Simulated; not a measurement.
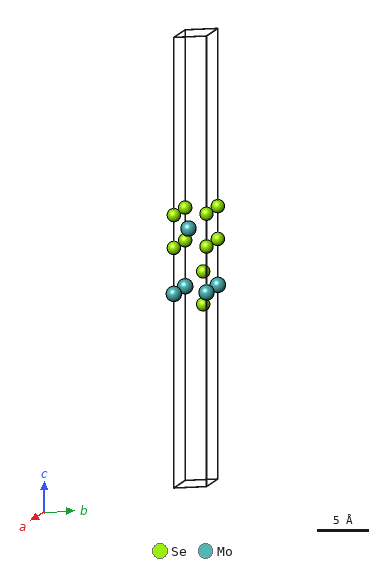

Structure drawing (spheres-only), viewed slightly off an axis. Thin lines show the simulation cell, with boundary atoms drawn in all their periodic places. Cell: a = 3.282 Å, b = 3.282 Å, c = 46.001 Å, α = 90.00°, β = 90.00°, γ = 120.00°.

In words:

- It has the composition MoSe2.
- Counting shared atoms by their share gives 2 Mo, 4 Se, or 6 atoms.
- The neighbours of Se are three Mo in a trigonal pyramidal arrangement at about 2.5 Å. Mo is coordinated by six Se in a trigonal prismatic arrangement at about 2.5 Å. Not all metal-metal contacts are counted.

Its origin is a structure as deposited in the Crystallography Open Database, from which a slab or single sheet was cut. The atoms were relaxed in a fixed cell with the program, DFT PBE+D3(BJ), scalar-relativistic, plane waves, PAW.

The PBE+D3(BJ) relaxation behind this (6 atoms in its input) took 55 s on 4 threads of Intel Xeon Platinum 8488C (Sapphire Rapids), with a peak memory of 1.3 GiB. The host was shared, so the time is rough. The program was a development build.
